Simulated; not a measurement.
Input of the run:

```
crystal:
  lattice:
    - [2.8362844918, 0.0, 0.0]
    - [-1.4181422459, 2.4562944222, 0.0]
    - [0.0, 0.0, 37.6442989108]
  atoms:
    - { symbol: Al, position: [0.3333333333, 0.6666666667, 0.2257978033] }
    - { symbol: Al, position: [0.0, 0.0, 0.2877072406] }
    - { symbol: Al, position: [0.6666666667, 0.3333333333, 0.3496166779] }
    - { symbol: Al, position: [0.0, 0.0, 0.4115261153] }
    - { symbol: Al, position: [0.3333333333, 0.6666666667, 0.4729161237] }
    - { symbol: Al, position: [0.0, 0.0, 0.5342805556] }
    - { symbol: Al, position: [0.6666666667, 0.3333333333, 0.5966221375] }
    - { symbol: Al, position: [0.0, 0.0, 0.6583877038] }
    - { symbol: Al, position: [0.3333333333, 0.6666666667, 0.7209215701] }
    - { symbol: O, position: [-0.1666666667, -0.3333333333, 0.7533301959] }
basis:
  ecutwfc: 420
kpoints:
  mp_grid: { grid: [12, 12, 1] }
hamiltonian:
  xc: pbesol
scf:
  occupations: { method: gaussian, width: 0.1 }
output:
  forces: true
  eigenvalues: true
  write_density: true
  write_potential: true
  elf: true
  volumetric_format: npy
relax:
  adjacent_minimum: "off"
  f_tol: 0.03
  max_steps: 70
  constraints: [{ sites: [0, 1, 2, 3] }]
efield:
  axis: 3
  dipole_correction: true
  ramp_width: 0.04
```

Launched with:
```bash
dft run input.yaml --threads 1 --pin off --max-ram 2560MiB --backend cpu --events-out ev --progress --plain --runs-dir out
```

What does the potential across the slab give for the work function?

The work function is 5.01 eV at the right face and 4.11 eV at the left. The vacuum level is 0.90 eV higher at the right than at the left, so the slab carries a dipole along its normal; the ramp in the vacuum, at or near the edge of the plot, is the dipole correction that keeps each side flat. The outermost atoms are 19.3 Å apart, which leaves 18.3 Å of vacuum in a cell 37.6 Å high.

The electron count is odd and the run has no spin polarisation, so a magnetic state may lie lower.

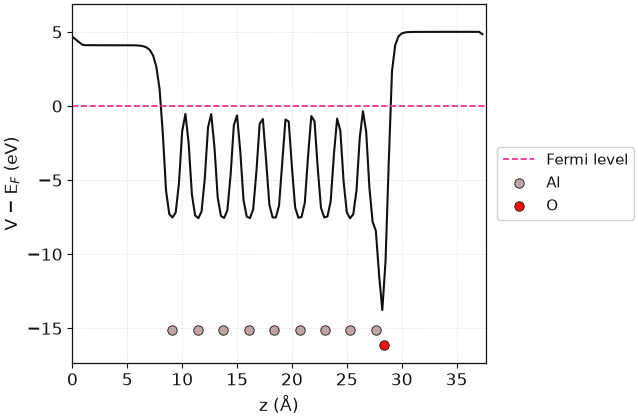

Plane-averaged electrostatic potential energy of an electron across the slab; circles at the bottom mark the heights of the atoms (positions after relaxation).

Cost: the PBEsol relaxation behind this (10 atoms in its input) took 2.7 min on one thread of Intel Xeon 6975P-C (Granite Rapids), with a peak memory of 0.65 GiB. The host was shared, so the time is rough. The program was a development build.
